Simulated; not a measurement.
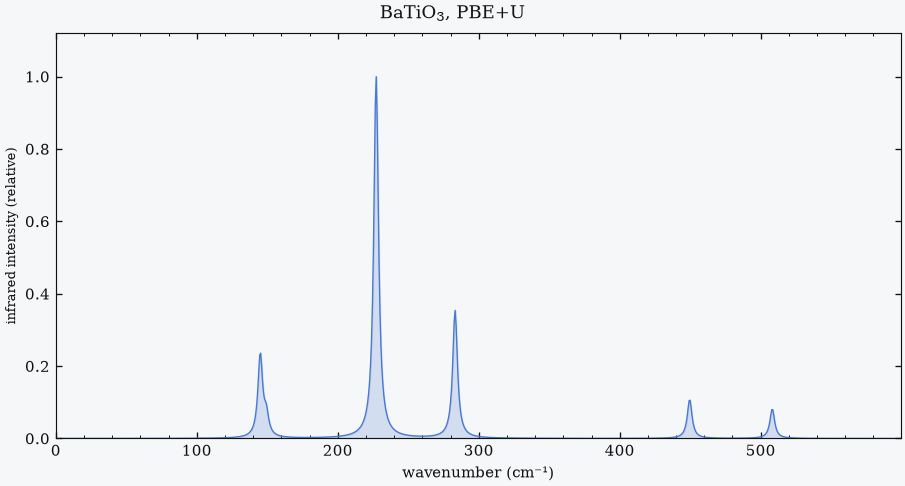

The plot gives the computed infrared spectrum of the zone-centre phonons for BaTiO₃, space group R3m (No. 160). Lines are broadened by Lorentzians of 4 cm⁻¹ full width; the spectrum is scaled to its strongest line. These are zero-field (TO) frequencies; inactive modes don't show.

The given structure:
```
CELL_PARAMETERS angstrom
2.87721 1.66116 2.36504
-2.87721 1.66116 2.36504
0.00000 -3.32232 2.36504
ATOMIC_POSITIONS crystal
Ba 0.00448 0.00448 0.00448
Ti 0.51591 0.51591 0.51591
O 0.48938 0.48938 0.97955
O 0.48938 0.97955 0.48938
O 0.97955 0.48938 0.48938
```

Calculation: infrared-active and silent optical phonons at the zone centre of an insulator with atoms at rest in the given cell, intensity summed over the level, zero macroscopic field, imaginary frequencies are negative; PAW. Level: PBE+U, no spin polarisation. Hubbard U_eff: Ti d 4 eV.

```csv
setting,value
wave cutoff,420 eV
k mesh,6×6×6
occupations,fixed
volume relative to the relaxed cell,1.02
```

Q: Which are the strongest infrared lines?

A: The strongest infrared line is at 227.2 cm⁻¹, followed by 283.2 (35 % of it), 145.0 (23 % of it) and 449.6 (11 % of it).

Run time: the PBE+U phonon run behind this needed 4.2 min on 2 threads of Arm Neoverse V1, with a peak memory of 1.3 GiB. Command: `dft run input.yaml --threads 2 --pin off --max-ram 7168MiB --backend cpu --events-out ev --progress --plain --runs-dir out`. The host was shared, so the time is rough. The program was a development build.
